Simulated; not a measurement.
## Electronic structure of ZnSnO₃ in real space

```xyz
30
Lattice="-2.6858 4.6520 0.0000 5.3716 0.0000 0.0000 0.0000 0.0000 -14.2781" Properties=species:S:1:pos:R:3 pbc="T T T"
Zn    0.0000    3.1013  -13.5065
Zn    0.0000    0.0000   -8.7472
Zn    2.6858    1.5506   -3.9879
Zn    0.0000    3.1013  -10.2903
Zn    0.0000    0.0000   -5.5309
Zn    2.6858    1.5506   -0.7716
Sn    0.0000    0.0000  -12.0012
Sn    2.6858    1.5506   -7.2419
Sn    0.0000    3.1013   -2.4825
Sn    2.6858    1.5506  -11.7956
Sn    0.0000    3.1013   -7.0363
Sn    0.0000    0.0000   -2.2769
O     4.3466    1.4855  -13.0551
O     1.6608    3.0361   -8.2957
O    -1.0250    4.5867   -3.5364
O     1.9118    3.0216  -13.0551
O    -0.7739    4.5722   -8.2957
O    -0.7739    1.4709   -3.5364
O     1.7989    0.1450  -13.0551
O    -0.8869    1.6956   -8.2957
O     1.7989    3.2463   -3.5364
O     3.7108    0.0652  -10.7417
O     1.0250    1.6159   -5.9824
O    -1.6608    3.1665   -1.2231
O     0.8869    1.4057  -10.7417
O     3.5727    2.9564   -5.9824
O     0.8869    4.5070   -1.2231
O     3.4597    3.1811  -10.7417
O     3.4598    0.0797   -5.9824
O     0.7740    1.6304   -1.2231
```

Space group R-3; a cell that goes back to a database of computed crystals (as listed there, or changed since), not necessarily the ambient phase; not relaxed (largest force 0.7 eV/Å); computed pressure about 4 GPa in this cell.

All numbers below come from DFT PBE, scalar-relativistic, plane waves, PAW.

In a PAW calculation such maps are meaningful between the atoms, not at the nuclei.

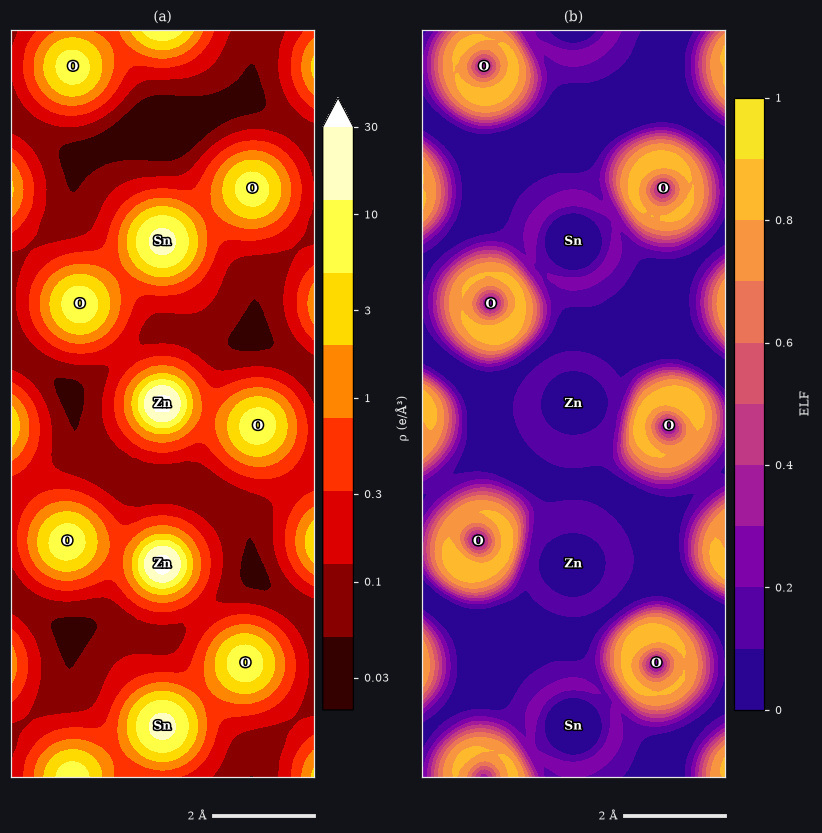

Figure 1. (a) valence electron density; (b) electron localisation function on the (100) plane of the conventional cell.

Question: Interpret the plot.

Answer: The plane passes through Zn, Sn and O nuclei. Zn–O (1.97 Å): ρ is about 0.6 e/Å³ halfway; the ELF peaks at about 0.85 in the valence shell of O, 0.6 Å from its nucleus, and is about 0.25 at the midpoint; no shared electron pair shows on this line. Sn–O (2.09 Å): ρ at the midpoint is about 0.64 e/Å³; the ELF peaks at about 0.80 in the valence shell of O, 0.6 Å from its nucleus, and is about 0.25 at the midpoint (no shared electron pair shows on this line). Between the atoms the lowest density in this plane is 0.01 e/Å³. The ELF also peaks beside O, away from the bonds: lone-pair regions.

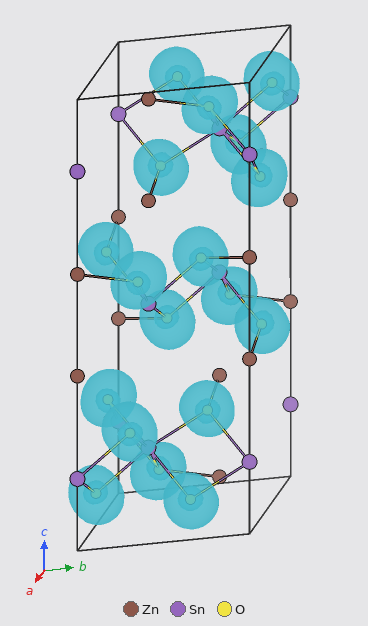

Figure 2. Isosurface of the electron localisation function at 0.7 (cyan), seen slightly off an axis. Only the valence region is drawn (cores and ρ < 0.01 e/Å³ removed). Sticks mark near contacts.

Question: Identify the bonds, lone pairs and shells in this picture.

Answer: The ELF exceeds this value in 18 regions wrapped around O (the valence shell of each), counted in one cell of 30 atoms. Regions shared between cells count once.

Question: Does the calculation make it a metal, or give it a gap?

Answer: It is gapped, with a Kohn–Sham gap of 1.6 eV at the computed k-points (the band edges may lie off the mesh, which would make the gap smaller).

The PBE single point behind this (10 atoms in its input) took 9.4 s of wall time on 2 threads of Intel Xeon at 2.7 GHz, with a peak memory of 0.57 GiB. Command: `dft run input.yaml --threads 2 --pin off --max-ram 5120MiB --backend cpu --events-out ev --progress --plain --runs-dir out`. The host was shared, and the program was a development build.
